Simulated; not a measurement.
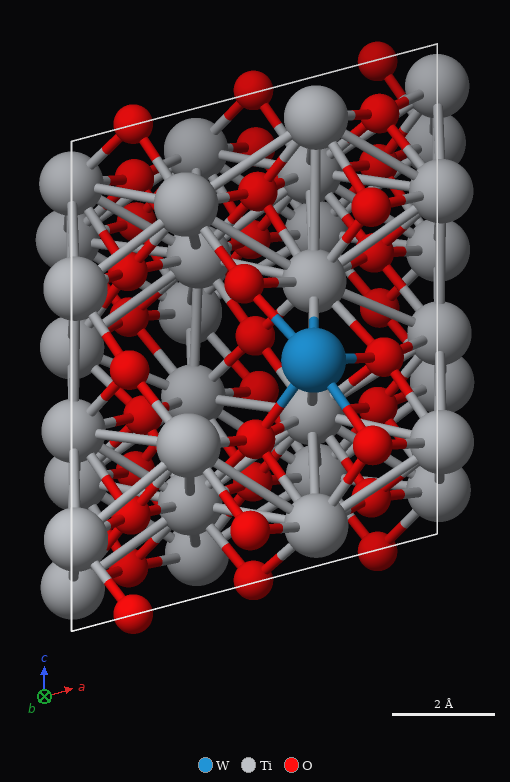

**Figure 1.** The structure as given in the input (ball-and-stick view of the cell of the calculation, along the b axis). An atom can appear more than once, as a periodic image.

# Run report: Ti$_{23}$WO$_{30}$, single-point calculation (part 1 of 3)

The run: single-point calculation of Ti$_{23}$WO$_{30}$ (defect cell, 54 atoms in the cell). Method and program: DFT PBE, scalar-relativistic, plane waves, PAW, spin-polarised.

The structure derives from a Materials Project entry.

### The program's output
```
Warning: checkpoint.read: spin seed differs: saved ab0bf8db4219…, current fabeab18c3a5…; the loaded state replaces the seed-built initial guess (but the starting_ns of a DFT+U solve that opens without the state's occupation matrices), so the run may converge into the producing seed's basin, or, where the symmetry group that follows from this deck's starting moments and starting_ns does not hold the saved magnetisation, lose that magnetisation at its first build. Where atoms have moved since the state was saved, this difference can also decide whether moments are moved with them. A self-consistent run of this deck without the state starts from its starting moments and, under a DFT+U term, its starting_ns
scf.n_extra_bands = 20 over 235 filled bands (N_el = 470.0): the run solves 255 bands
Engine: dft, x86_64-unknown-linux-gnu
Pseudopotentials: kind: paw
Pseudopotential: W, paw, valence charge 14, recommended cutoff 420 eV (normal), W.paw
Pseudopotential: Ti, paw, valence charge 12, recommended cutoff 420 eV (normal), Ti.paw
Pseudopotential: O, paw, valence charge 6, recommended cutoff 420 eV (normal), O.paw
Functional definition: PBE
  parameter kappa = 0.804
  parameter beta = 0.06672455060314922
  exchange = pbe_x(kappa = kappa, mu = beta*pi^2/3)
  correlation = pbe_c(beta = beta)
Crystal: 54 atoms, lattice volume = 544.426 Å³
Basis set: ecut = 420 eV, 10611 PW (Γ), exchange–correlation on 108×108×144 points (8 copies of the dense FFT grid, shifted against one another)
Bands: 255, of which v1, the nominal top of the filled ones, is band 235 counted from 1 (234 counted from 0)
Symmetry: 1 space group operations
Space group: P1 (ITA 1), of the structure as read, at distance tolerance 8.2e-5 Å
k-points: 4
Non-local potential: W, projectors of the file, l = 0: 3, l = 1: 2, l = 2: 2, l = 3: 1
Non-local potential: Ti, projectors of the file, l = 0: 3, l = 1: 2, l = 2: 3, l = 3: 1
Non-local potential: O, projectors of the file, l = 0: 2, l = 1: 2, l = 2: 1
PAW form: soft (Blöchl's): semilocal exchange-correlation on the pseudo side does not see the compensation charge
PAW one-centre angular grid: W, 590 points (default); XC on 64 Gauss nodes
PAW one-centre angular grid: Ti, 590 points (default); XC on 64 Gauss nodes
PAW one-centre angular grid: O, 110 points (default); XC on 64 Gauss nodes
Initial density: read from a saved state, or passed on in memory by an earlier SCF of this step, an earlier step, the calling program or the single point that the run made first
Stability of the state it starts from, as read at its close in the collinear treatment: not read negative (Ritz values of 1 − χ₀K, real part plus size of imaginary part, from 0.97 to 1.0, by its mixing steps under no symmetry); its run was given moments
Initial wavefunctions: pseudopotential atomic-orbital guess
Functional: x = pbe(κ = 0.804, μ = 0.2195149727645171), c = pbe(β = 0.06672455060314922)
iter 1 solved again at ethr=2.27e-7 eV; its pass at ethr=3.10e-3 eV (dr2=1.07e-3 eV) is discarded
SCF iter   1: F=—  HF=-84967.732970 eV  |F-HF|=—  |Δ(HF+E_count)|=         —  Δρ=1.53e-6 (↑1.50e-6 ↓1.53e-6)  dr2=9.92e-8  dr2_m=3.92e-10  M=-0.000 μB ∫|m|=0.000 μB  β_m=0.30  ethr=2.27e-7  ⟨swp⟩=5.8  Hψ=13572  notcnv=0
eigensolver tolerance schedule: the retry pair's looser diagonalisation over-reported the residual by 10746.17 of it (diagonalisation noise at 3.67 of the residual, at the tolerance the schedule requests for it); recorded, not acted on — ethr = c·dr2/N_el stays at c = 1.0e-1
preconditioner: auto → Resta (q_TF=auto, 2.662 Å⁻¹)  ε∞=8.7  [insulator: Δε(μ)=0.146 eV  Ē_g=9.536 eV  σ=0.050 eV  W_gap=0.96  n_scr=180 (ndim 8)  ℏωp=26.5 eV  f_vac=0.026  D(μ)=1.86/eV (n_scr^D=2)  ε∞_Penn≈8.7]
spin=Collinear: Resta preconditioning applied to the charge; magnetization (m = ρ↑ − ρ↓) channel mixes plain (no charge-response kernel on spin).
SCF iter   2: F=—  HF=-84967.732441 eV  |F-HF|=—  |Δ(HF+E_count)|=   5.28e-4  Δρ=1.55e-6 (↑1.55e-6 ↓1.49e-6)  dr2=1.35e-7  dr2_m=3.34e-10  M=-0.000 μB ∫|m|=0.000 μB  β_m=0.30  ethr=2.11e-11  ⟨swp⟩=12.2  Hψ=10580  notcnv=0
SCF iter   3: F=-84967.732441 eV  HF=-84967.732441 eV  |F-HF|=5.37e-9  |Δ(HF+E_count)|=   6.62e-9  Δρ=5.36e-7 (↑5.36e-7 ↓4.82e-7)  dr2=8.06e-9  dr2_m=3.08e-10  M=-0.000 μB ∫|m|=0.000 μB  ethr=2.11e-11  ⟨swp⟩=2.0  Hψ=4413  notcnv=0
SCF 1 converged in 3 iterations: F = -84967.732441 eV  dr2 = 8.06e-9
  greatest PAW one-centre occupation: 0.999 electrons in one spin orbital (limit 2), on the W atom at site 0 (counted from 0), in its partial waves of l = 0
NSCF: frozen V_eff on 4 k-points
SCF converged after 3 iterations
Stability not told: the check came to no verdict; the value that it reports is 2.4e-1 (residual 3.9e-4): no lower mode is shown, and none is ruled out
Magnetization: -0.0000 μB (235.0000 up, 235.0000 down)
Absolute magnetization: 0.0003 μB (∫|ρ↑−ρ↓|, with the PAW one-centre terms)
Spin contamination: 0.0000 ħ² per cell (⟨S²⟩ above its minimum at these occupations)
Per-site moments (μB) at R_I (Å): [(-5.070705204109988e-6, 0.850438349938675), (1.1846357739514792e-6, 0.8323358021843628), (-5.720678394619323e-6, 0.8424788728644061), (2.9667896280173894e-6, 0.8442634781308822), (8.801211146860529e-6, 0.8430661139676098), (-6.481959262418806e-6, 0.8151517743770655), (-4.5296776391325e-6, 0.8387368464269396), (-1.9742606333965626e-5, 0.8211399484514877), (-4.176598159815699e-6, 0.8147704938747606), (9.654452296845802e-6, 0.805888062487118), (1.8809373890702375e-6, 0.8212091358602592), (1.532840938857676e-5, 0.8337767903752299), (4.515000418048665e-6, 0.8376853606092814), (-1.967609046612416e-5, 0.8189709227034664), (1.952910262623212e-6, 0.8148658440545564), (1.0076200923144789e-5, 0.8324167706077102), (-1.0227757719197222e-5, 0.8011008628055188), (8.808837559563162e-6, 0.8184551903054291), (-5.078490962664217e-6, 0.8298582368708364), (5.015877390514584e-6, 0.8290485524560406), (1.1737833458155308e-5, 0.8503564517627975), (-4.090551713361112e-6, 0.8310242083583016), (-1.4549028219128421e-6, 0.8546316239748802), (4.436205764996547e-6, 0.8298186632558917), (-9.87560819694725e-8, 0.8444910835977614), (3.493209042023528e-7, 0.8530678070427724), (1.1886239056588074e-7, 0.8493406899107064), (-1.8081268218172732e-7, 0.8374835613767275), (1.3747287175986956e-7, 0.8549774605701923), (3.910878360854901e-8, 0.8560997928590022), (3.342344774233774e-8, 0.8751250033165969), (1.5361037262032573e-8, 0.8516164938814519), (4.053042268038725e-8, 0.8454163649499266), (4.476758847289054e-8, 0.8515270454957987), (8.986461419805136e-8, 0.8492628638989682), (-5.978972613171756e-8, 0.8476163530925661), (7.065185360281367e-8, 0.8585729962951898), (-7.539117297124689e-8, 0.8563551632974663), (-1.2685024758843397e-8, 0.8623789176911791), (-1.3686049941505973e-7, 0.8639763954218431), (-8.92839929373308e-8, 0.8503596417209185), (-6.754521363757699e-8, 0.8520482736951601), (-4.296829178695454e-7, 0.8310242083583016), (9.390169311500001e-8, 0.8519188688681906), (1.4837961831959175e-7, 0.8594173135514068), (2.467065970293718e-8, 0.8544698711473144), (3.384976197390749e-8, 0.8632284994500317), (-1.0286020737224683e-7, 0.8456971854028665), (1.5692206489974095e-7, 0.8151517743770655), (5.60448310449137e-7, 0.8189709227034664), (4.80494502248825e-7, 0.8148658440545564), (-2.4071891544328954e-7, 0.8324167706077102), (9.941452240191027e-8, 0.8011008628055188), (-1.5040832082996825e-7, 0.8147704938747606)]
Free energy (F): -84967.732441 eV
Harris-Foulkes:  -84967.732441 eV  (|F-HF|=5.37e-9)
Internal energy: -84967.730115 eV  (E = F + TS)
E sigma→0 (E₀):  -84967.731278 eV
Entropy (-TS):   -0.002327 eV (-0.043 meV/atom)
Fermi energy:    15.381961 eV
--- Per-component energies (eV) ---
  E_band       = -3053.913630
  E_kinetic    = 12072.558469
  E_local      = -27458.604424  (includes V_loc(G=0)·N_el)
  E_nonlocal   = 1620.336793
  E_hartree    = 10881.929661
  E_xc         = -4759.131285
  E_vxc        = -5920.799538  (∫ρ·V_xc dr)
  E_paw        = -37406.436494  (= ΣΔE_a)
  E_vpaw       = -5131.337490  (= ΣTr[D̂ρ^β])
  E_aug_tail   = 0.075872  (compensation charges beyond the density's cutoff)
  E_ewald      = -39918.458707
  E_smearing   = -0.002327  (= −TS)
  E_closure    = -0.000000  (closes the sum)
  Σ components = -84967.732441   (vs F -84967.732441, Δ=0.00e0)
--- Forces (eV/Å), atoms counted from 1 ---
  atom   1  W      0.00216843     0.02585638     0.00399480
  atom   2  Ti     0.00502807     0.00261855    -0.00851754
  atom   3  Ti    -0.00798450     0.00008497    -0.00401365
  atom   4  Ti     0.00330009    -0.00604597    -0.00841283
  atom   5  Ti     0.00156062    -0.00486320    -0.00842390
  atom   6  Ti    -0.00231402     0.00325258    -0.00844990
  atom   7  Ti     0.00933218     0.00148388     0.00682107
  atom   8  Ti    -0.00559133     0.01002119    -0.00142012
  atom   9  Ti     0.01071190     0.00412907    -0.00483498
  atom  10  Ti    -0.00595366     0.00585974    -0.01001229
  atom  11  Ti    -0.00047022     0.00975794     0.00103967
  atom  12  Ti    -0.00549755     0.01658308     0.00076065
  atom  13  Ti     0.00121006     0.00414086     0.00437362
  atom  14  Ti    -0.00119169    -0.01738358     0.00305722
  atom  15  Ti     0.00066226     0.00727295    -0.00209903
  atom  16  Ti    -0.00581799    -0.00666595     0.00467444
  atom  17  Ti     0.00283517    -0.00150490    -0.01114245
  atom  18  Ti     0.00354116    -0.00488328    -0.00119405
  atom  19  Ti    -0.00241202     0.00663999     0.01119902
  atom  20  Ti    -0.01754033    -0.00666075     0.00540618
  atom  21  Ti     0.00888420    -0.00837360     0.00176806
  atom  22  Ti    -0.00327027    -0.00557160     0.01935543
  atom  23  Ti    -0.00649282    -0.01196179     0.00528183
  atom  24  Ti    -0.01043906    -0.00362832     0.00123871
  atom  25  O      0.00055176     0.00554305    -0.00673635
  atom  26  O      0.00261797     0.00581425     0.00058881
  atom  27  O     -0.00094758     0.00696224     0.01147875
  atom  28  O     -0.00065966     0.00747095     0.00070865
  atom  29  O      0.00078762     0.00629845     0.00426477
  atom  30  O      0.00522786    -0.00005382    -0.00157340
  atom  31  O     -0.00182417    -0.00950730    -0.00028099
  atom  32  O     -0.00902296    -0.00734616     0.00353427
  atom  33  O     -0.00477479     0.00420288    -0.00362705
  atom  34  O     -0.00331747    -0.00047538     0.00388029
  atom  35  O     -0.00563329    -0.00064819     0.00136770
  atom  36  O      0.00057715     0.00430610    -0.00181241
  atom  37  O     -0.00834141     0.00301633    -0.00072541
  atom  38  O      0.00285929     0.00566914    -0.00141785
  atom  39  O      0.00004943    -0.00152704    -0.00016299
  atom  40  O      0.00076567     0.00168095    -0.00776779
  atom  41  O      0.00602432     0.00002122    -0.00339776
  atom  42  O      0.00761669    -0.00168966    -0.00473042
  atom  43  O     -0.00233443    -0.01278621    -0.00490854
  atom  44  O      0.00721500    -0.00506210    -0.00203654
  atom  45  O      0.00021386    -0.00922182     0.00176891
  atom  46  O      0.00344272    -0.00747808     0.00169765
  atom  47  O      0.00525154    -0.00434793    -0.00780848
  atom  48  O      0.00321637    -0.00756945     0.00281702
  atom  49  O     -0.00055441    -0.00250825     0.00231500
  atom  50  O      0.00028805     0.00534040     0.00175258
  atom  51  O     -0.00116186    -0.00641936     0.00416930
  atom  52  O      0.01495225    -0.00907454    -0.00176364
  atom  53  O     -0.00247777     0.00348575     0.00354387
  atom  54  O      0.00511336     0.00572618     0.00442616
  max |Σ_I F_I| component: 2.02e-5 eV/Å
--- Band table (eV; the first three rows and the last of 8) ---
  k-point 0 ↑: bands = ["-59.8649", "-42.8859", "-42.8113", "-42.7859", "-42.7699", "-42.7573", "-42.7333", "-42.7217", "-42.7200", "-42.6959", "-42.6674", "-42.6420", "-42.6238", "-42.5956", "-42.5803", "-42.5677", "-42.5632", "-42.5353", "-42.5243", "-42.4955", "-42.4786", "-42.4454", "-42.3911", "-42.3202", "-24.2996", "-24.2353", "-24.2144", "-19.4721", "-19.4203", "-19.3948", "-19.3822", "-19.3631", "-19.3565", "-19.3483", "-19.3360", "-19.3151", "-19.3107", "-19.2989", "-19.2791", "-19.2699",
      "-19.2544", "-19.2440", "-19.2322", "-19.2308", "-19.2186", "-19.2004", "-19.1836", "-19.1803", "-19.1753", "-19.1573", "-19.1444", "-19.1322", "-19.1231", "-19.1144", "-19.1015", "-19.0838", "-19.0629", "-19.0581", "-19.0478", "-19.0277", "-19.0148", "-18.9954", "-18.9840", "-18.9784", "-18.9639", "-18.9421", "-18.9388", "-18.9223", "-18.9131", "-18.8961", "-18.8752", "-18.8669", "-18.8576", "-18.8408", "-18.8301", "-18.8163", "-18.8117", "-18.7929", "-18.7829", "-18.7738",
      "-18.7618", "-18.7545", "-18.7430", "-18.7273", "-18.7107", "-18.7009", "-18.6874", "-18.6795", "-18.6690", "-18.6491", "-18.6337", "-18.5925", "-18.5626", "-18.5395", "-18.4541", "-18.4034", "-6.2949", "-5.7693", "-5.5991", "-5.4775", "-5.4119", "-5.3730", "-5.3666", "-5.3181", "-5.2811", "-5.2534", "-5.2412", "-5.2255", "-5.2051", "-5.1842", "-5.1548", "-5.1436", "-5.1229", "-5.0583", "-5.0398", "-5.0311", "-5.0022", "-4.9740", "-4.9466", "-4.8972",
      "-4.8292", "-4.8004", "-4.7905", "-4.7800", "-4.7151", "-4.6577", "6.5913", "6.7588", "6.8080", "6.8551", "6.9752", "7.0815", "7.0911", "7.1469", "7.1995", "7.2667", "7.3493", "7.3866", "7.4539", "7.4719", "7.4801", "7.5137", "7.5389", "7.5552", "7.6218", "7.6499", "7.6621", "7.7020", "7.8201", "7.8980", "7.9210", "7.9838", "8.0310", "8.0584", "8.0859", "8.1571", "8.1823", "8.2075", "8.2318", "8.2687",
      "8.2967", "8.3268", "8.3645", "8.3837", "8.3954", "8.4462", "8.4941", "8.5177", "8.5391", "8.5953", "8.6133", "8.6257", "8.6604", "8.6849", "8.7082", "8.7649", "8.7853", "8.8316", "8.8426", "8.8975", "8.9340", "8.9704", "8.9938", "9.0471", "9.1085", "9.1321", "9.1508", "9.1914", "9.2162", "9.2405", "9.2623", "9.2735", "9.3029", "9.4297", "9.4699", "9.5142", "9.5429", "9.6183", "9.6377", "9.6890",
      "9.7105", "9.9005", "9.9101", "9.9655", "10.0044", "10.0455", "10.1413", "10.2108", "10.4278", "10.4746", "10.5161", "10.5459", "10.5876", "10.6656", "10.7290", "10.8234", "12.8549", "13.3749", "13.6191", "13.8531", "13.9492", "14.1124", "14.2712", "14.3716", "14.4706", "14.5428", "14.5689", "14.6236", "14.6673", "14.7033", "14.8210", "14.9101", "14.9879", "15.0116", "15.0614", "15.0838", "15.4751", "15.6032", "15.6170", "15.7343",
      "15.7979", "15.8559", "15.8635", "15.9295", "15.9412", "16.0066", "16.0700", "16.1384", "16.1976", "16.2433", "16.2647", "16.2988", "16.3256", "16.3765", "16.3819"]
```

Timing: the run behind this (54 atoms in its input, 3 SCF iterations) took 1.8 min of wall time on 8 threads of Intel Xeon Platinum 8259CL (Skylake/Cascade Lake), with a peak memory of 6.9 GiB. Launch command: `dft run input.yaml --threads 8 --pin off --max-ram 16384MiB --backend cpu --events-out ev --progress --plain --runs-dir out`. The host was shared, so the time is rough. The program was a development build.
